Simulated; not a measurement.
System: Sn, space group Immm (No. 71).

The given structure:
```yaml
crystal:
  lattice:
    - [-1.72654, 1.77555, 2.33834]
    - [1.72654, -1.77555, 2.33834]
    - [1.72654, 1.77555, -2.33834]
  atoms:
    - { symbol: Sn, position: [0.00000, 0.00000, 0.00000] }
```

Calculation: deformation of a crystal at fixed volume, lengths along the axis scaled against those across it, fractional coordinates fixed, by plane-wave density functional theory with PAW datasets, free energies less that of the undisturbed cell, pressure positive in compression; scalar-relativistic. Level: PBEsol with D3(BJ), no spin polarisation.

```csv
setting,value
wave cutoff,420 eV
k mesh,22×22×22
occupations,Gaussian
smearing width,0.15 eV
k shift,"(0, 0, 0) (mesh steps)"
start,as given
path,axial
axis direction,"(0, 0, 1) (Cartesian unit vector)"
```

Describe the result: the energy change and pressure against relative axial ratio. The relative axial ratio takes the values 0.80, 0.85, 0.92, 0.96, 1.00, 1.05, 1.10, 1.20, 1.30.

The energy change is 10.03 meV/atom at relative axial ratio 0.80 and 17.80 meV/atom at 1.30; the lowest computed point is at relative axial ratio 1.00 (0.00 meV/atom), and no other minimum shows. The pressure rises from −6.235 GPa at relative axial ratio 0.80 to −5.512 GPa at 1.30.

```tsv
axial ratio relative to the start	energy change (meV/atom)	pressure (GPa)
0.80	10.03	-6.235
0.85	5.52	-6.113
0.92	1.63	-5.924
0.96	0.49	-5.857
1.00	0.00	-5.793
1.05	0.18	-5.724
1.10	0.73	-5.717
1.20	5.60	-5.712
1.30	17.80	-5.512
```

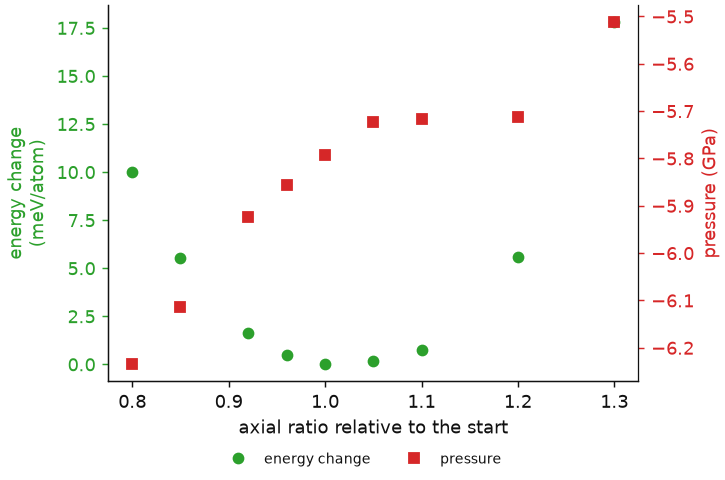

Caveats: reference crystal is not relaxed; the atomic fractions, and in a volume scan the shape, are frozen while scaling, which makes layered, chain and framework solids too stiff.

Cost: 9 of the runs behind this (PBEsol+D3(BJ) single point) needed 35 to 65 s of wall time each (median 52 s), on one thread of Intel Xeon at 2.5 GHz (Skylake/Cascade Lake). Launch command: `dft run input.yaml --threads 1 --pin off --max-ram 2560MiB --backend cpu --events-out ev --progress --plain --runs-dir out`. The hosts were shared, so the times are rough. The program was a development build.
